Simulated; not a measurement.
A series of calculations on ZnS

Part 1: Relaxation

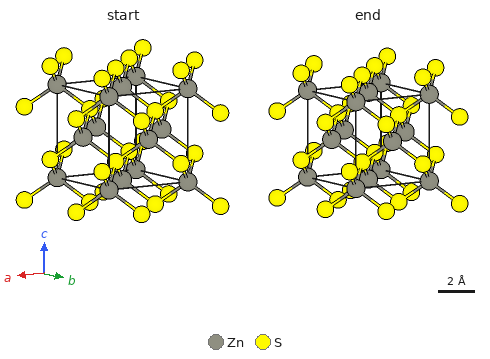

The structure of crystalline ZnS (set up in F-43m) before (left) and after (right) a relaxation, at one scale.

Style: ball-and-stick. Shown: the conventional cell (4 times the calculation's cell), from a free direction. Lengths and directions refer to the drawn axes.

Case: relaxed at 30 GPa.

Level of theory: DFT LDA, scalar-relativistic, plane waves, PAW. (plane-wave cutoff 420 eV; k-point mesh 10 × 10 × 10; occupations fixed; target pressure 30 GPa; no spin polarisation; cell and atoms relaxed; force threshold 0.001 eV/Å; at most 60 steps)

> Summarise the run.

No atom moves by more than 0.005 Å relative to the cell. The drawn cell changes as follows: a = b = c 5.297 → 4.930 Å (−6.9 %); the volume changes by −19.4 %. Among the contacts that change: S–Zn 2.294 → 2.135 Å. The space group stays F-43m (No. 216). The energy rises by 0.554 eV per cell of the calculation in 5 accepted moves (7 points after the start). With the target pressure of 30 GPa, the enthalpy E + pV changes by −0.793 eV per cell of the calculation. All forces vanish by symmetry, so only the cell relaxes. The pressure goes from 0.00 to 30.00 GPa. At 2 points the geometry stayed and the basis and grid were re-selected for the new cell (energy shift of 2.1 meV per cell of the calculation at most each time).

Part 2: Relaxation

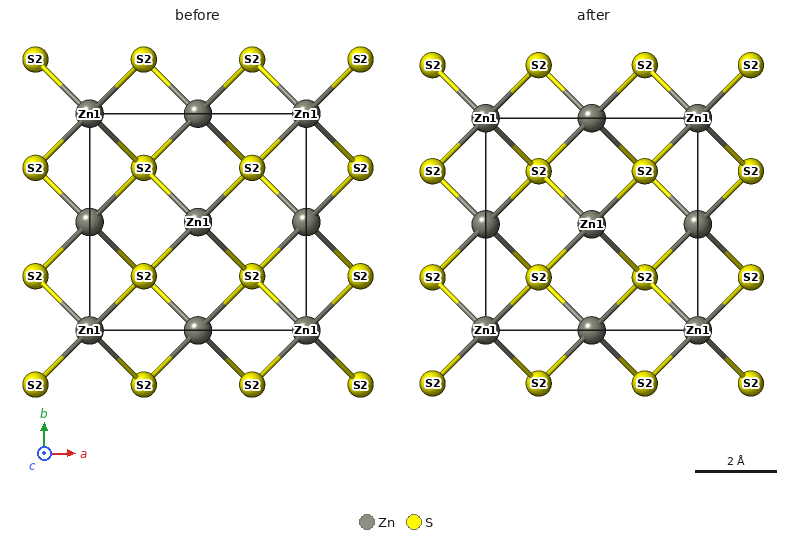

The structure of solid ZnS (set up in F-43m) before (left) and after (right) a relaxation, at one scale.

Style: ball-and-stick. Shown: the conventional cell (4 times the calculation's cell), along the c axis. Lengths and directions refer to the drawn axes.

These are results of an electronic-structure code, DFT LDA, scalar-relativistic, plane waves, PAW, not measurements.

Input file:
```yaml
crystal:
  lattice:
    - [0.0, 2.70465, 2.70465]
    - [2.70465, 0.0, 2.70465]
    - [2.70465, 2.70465, 0.0]
  atoms:
    - { symbol: Zn, position: [0.0, 0.0, 0.0] }
    - { symbol: S, position: [0.75, 0.75, 0.75] }
basis:
  ecutwfc: 420
kpoints:
  mp_grid: { grid: [10, 10, 10] }
hamiltonian:
  xc: lda
scf:
  occupations: { method: gaussian, width: 0.02 }
output:
  forces: true
  stress: true
  eigenvalues: true
relax:
  adjacent_minimum: "off"
  f_tol: 0.005
  max_steps: 80
  cell: { stress_tol: 0.05 }
```

Launched with:
```bash
dft run input.yaml --threads 1 --pin off --max-ram 3072MiB --backend cpu --events-out ev --progress --plain --runs-dir out
```

> What changed between the two?

The energy falls by 19.0 meV per atom in 3 accepted moves (4 points after the start). All forces vanish by symmetry, so only the cell relaxes. Pressure: −4.74 GPa at the start and 0.00 GPa at the end. At 1 point the geometry stayed and the basis and grid were re-selected for the new cell (energy shift of 0.4 meV per atom at most each time). No atom moves by more than 0.005 Å relative to the cell. The volume changes by −6.1 %, with a = b = c 5.409 → 5.297 Å (−2.1 %). Near-neighbour distances that change, for instance: Zn1–S2 2.342 → 2.294 Å. The space group stays F-43m (No. 216). The run took 12 s on 1 thread of Arm Neoverse V2, with other jobs on the host, peak memory 0.31 GiB.

Part 3: Scan

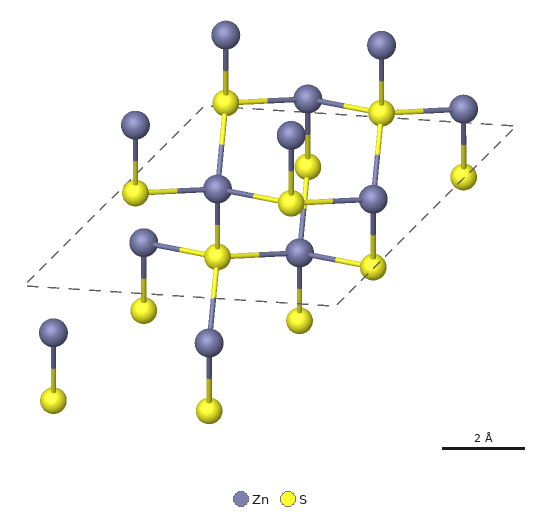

A scan of solid ZnS (F-43m): the crystal above a cut along the (1 −1 1) plane of the conventional cell (between a plane of S below and one of Zn above, 2.36 Å apart) is slid rigidly over the whole in-plane cell (a gamma surface). One cut stands in each cell, which starts 9.4 Å high; nothing is relaxed, and the dashed outline marks the cut. The picture shows the perfect crystal around the cut (dashed). The picture is a ball-and-stick view of the layers on both sides of the cut, seen obliquely from above.

The calculation used DFT PBE, scalar-relativistic, plane waves, PAW. (plane-wave cutoff 420 eV; k-point mesh 8 × 8 × 3; occupations gaussian; smearing width 0.05 eV; no spin polarisation). Energies (free energies at the smearing named) are counted from the relaxed crystal.

```
Zn S
1.0
     2.72156   -2.72156    0.00000
     2.72156    0.00000   -2.72156
     5.44313    5.44313    5.44313
Zn S
3 3
Direct
  0.33333 0.33333 0.66667
  0.66667 0.66667 0.33333
  0.00000 0.00000 0.00000
  0.66667 0.66667 0.08333
  0.00000 0.00000 0.75000
  0.33333 0.33333 0.41667
```

> Predict the energy profile on a grid with rows 0.000, 0.167, 0.333, 0.500, 0.667, 0.833, 1.000 and columns 0.000, 0.167, 0.333, 0.500, 0.667, 0.833, 1.000 (slip along a₁ (fraction); slip along a₂ (fraction)).

Rows: slip along a₁ (fraction); columns: slip along a₂ (fraction); values in mJ/m².

```csv
,0.000,0.167,0.333,0.500,0.667,0.833,1.000
0.000,0,168,623,918,623,168,0
0.167,168,550,1046,1046,550,168,168
0.333,623,1046,1289,1046,623,437,623
0.500,918,1046,1046,918,785,785,918
0.667,623,550,623,785,872,785,623
0.833,168,168,437,785,785,437,168
1.000,0,168,623,918,623,168,0
```

The corners are the perfect crystal. The highest computed fault energy is 1289 mJ/m² at (0.33, 0.33), and the lowest away from the corners 168 mJ/m² at (0.00, 0.17). Relaxation across the fault would lower these values.

Part 4: Scan

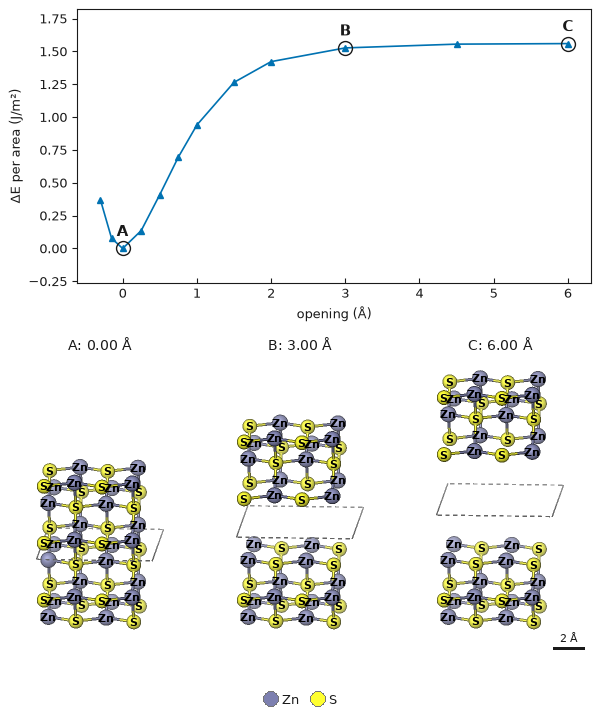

A scan of solid ZnS (F-43m): the crystal is pulled apart rigidly along the normal of the (0 −1 1) plane of the conventional cell, at a cut between a plane of S/Zn below and one of S/Zn above, 1.92 Å apart. One cut stands in each cell, which starts 11.5 Å high; nothing is relaxed, and the dashed outline marks the cut. The lettered frames are marked on the plot. A ball-and-stick model of the layers on both sides of the cut, seen from the side, nearly along the cut plane.

All numbers below come from DFT PBE, scalar-relativistic, plane waves, PAW. (plane-wave cutoff 420 eV; k-point mesh 5 × 7 × 3; occupations gaussian; smearing width 0.05 eV; no spin polarisation). Energies (free energies at the smearing named) are counted from the relaxed crystal.

**Read off the main features of the energy profile.**

At the widest opening, 6.00 Å, the energy has risen by 1.560 J/m², where the curve has levelled off: this is the ideal work of separation, the sum of the two unrelaxed surface energies of a slab 11.5 Å thick. The steepest rise lies between 0.50 Å and 0.75 Å, with a mean traction of about 11 GPa. Pressing the cut together by 0.30 Å costs 0.371 J/m².

The computed points:

```
opening (Å)  ΔE per area (J/m²)
      −0.30               0.371
      −0.15               0.078
       0.00               0.000
       0.25               0.136
       0.50               0.410
       0.75               0.695
       1.00               0.940
       1.50               1.264
       2.00               1.422
       3.00               1.527
       4.50               1.556
       6.00               1.560
```
